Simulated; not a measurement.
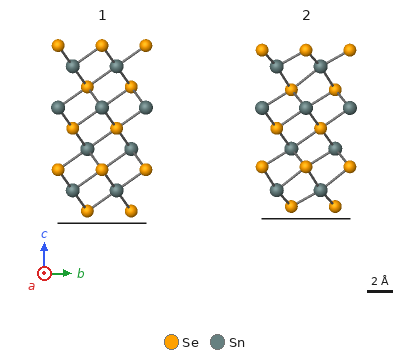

Two geometries of a slab of composition Sn4Se5 (cut from the Fm-3m phase), drawn at one scale. One is the start of a relaxation, the other its converged end. A ball-and-stick model of the 2 × 2 repeat of the cell, outlined in the plane, without the vacuum, seen along the a axis.

Level of theory: DFT PBEsol, scalar-relativistic, plane waves, PAW. Settings: plane-wave cutoff 420 eV; k-point mesh 9 × 9 × 1; occupations gaussian; smearing width 0.05 eV; no spin polarisation; dipole correction; atoms relaxed in a fixed cell; force threshold 0.02 eV/Å; at most 60 steps.

**Which geometry has the lower energy?**

Structure 2 is the relaxed one. Case: (1 1 1) slab, atoms relaxed. The slab is the (1 1 1) face of SnSe. The largest moves relative to the structure's centre, 0.38 Å, are those of Se atoms. Largest moves by element: Se 0.38 Å, Sn 0.03 Å. The cell stays as it was. Some distances before and after: Se–Sn 2.973 → 2.780 Å, Se–Sn 2.973 → 3.103 Å, Se–Sn 2.973 → 2.857 Å, Se–Sn 2.973 → 2.958 Å. Among the angles between lasting bonds that change: Se–Sn–Se 180.0° → 170.7°, Se–Sn–Se 90.0° → 98.2°, Sn–Se–Sn 90.0° → 98.2°. Over 4 geometry steps the energy falls by 0.733 eV per cell of the calculation. Largest force component: 1.9 eV/Å at the start, 0.0025 eV/Å at the end. The run took 7.7 min on 1 thread of Intel(R) Xeon(R) Processor @ 2.50GHz (Skylake/Cascade Lake), with other jobs on the host, peak memory 0.8 GiB.
